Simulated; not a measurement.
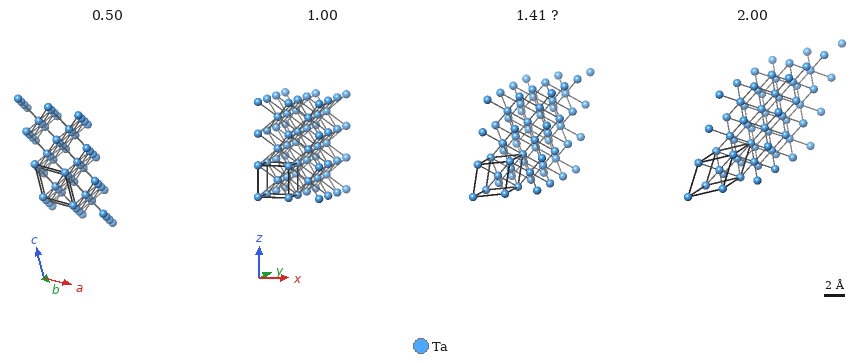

A scan of solid Ta (Im-3m): the ratio of the cell's length along [111] to its lengths across, counted as 1 for the reference, is changed at fixed volume (a trigonal path), with the atoms kept at their fractional coordinates. x, y and z are the Cartesian axes of the input. A ball-and-stick model of the conventional cell (2 times the calculation's cell), repeated 2 × 3 × 3 with one cell outlined, seen slightly off an axis. Lengths and directions refer to the drawn axes.

The calculation used DFT PBE, scalar-relativistic, plane waves, PAW. (plane-wave cutoff 420 eV; k-point mesh 22 × 22 × 22; occupations gaussian; smearing width 0.15 eV; no spin polarisation). Energies (free energies at the smearing named) are counted from the cell as listed in its source, which wasn't relaxed.

```json
{"axial ratio over its reference value": "0.50", "E − E(ref) (meV/atom)": "9428"}
{"axial ratio over its reference value": "0.60", "E − E(ref) (meV/atom)": "3476"}
{"axial ratio over its reference value": "0.71", "E − E(ref) (meV/atom)": "1060"}
{"axial ratio over its reference value": "0.85", "E − E(ref) (meV/atom)": "144"}
{"axial ratio over its reference value": "0.93", "E − E(ref) (meV/atom)": "27"}
{"axial ratio over its reference value": "1.00", "E − E(ref) (meV/atom)": "0"}
{"axial ratio over its reference value": "1.08", "E − E(ref) (meV/atom)": "33"}
{"axial ratio over its reference value": "1.20", "E − E(ref) (meV/atom)": "150"}
{"axial ratio over its reference value": "1.41", "E − E(ref) (meV/atom)": "?"}
{"axial ratio over its reference value": "1.70", "E − E(ref) (meV/atom)": "1087"}
{"axial ratio over its reference value": "2.00", "E − E(ref) (meV/atom)": "1307"}
```

Question: One row is withheld. What is its energy?

Answer: A straight line between the two neighbours gives 544 meV/atom. A cubic through the four nearest rows (1.08, 1.20, 1.70, 2.00) gives, with Lagrange weights, (−0.5249)(33) + (1.1763)(150) + (0.4396)(1087) + (−0.0910)(1307) = 518 meV/atom. The calculation gives 524 meV/atom, so the cubic is 6 meV/atom too low and the straight line 20 meV/atom too high, as the curve bends upwards here.

The whole profile:

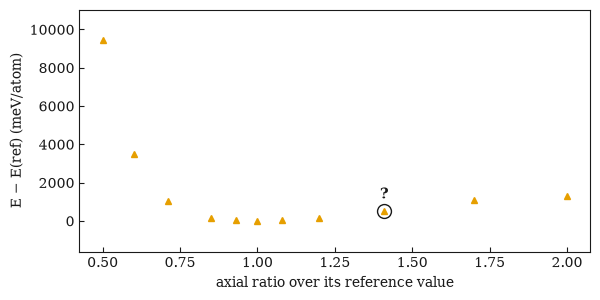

Run times: 11 of the runs behind this (PBE single point) took 2.1 to 11 s of wall time each (median 7.6 s), on one thread of Intel Xeon Platinum 8488C (Sapphire Rapids). Launch command: `dft run input.yaml --threads 1 --pin off --max-ram 2560MiB --backend cpu --events-out ev --progress --plain --runs-dir out`. The hosts were shared, so the times are rough. The program was a development build.
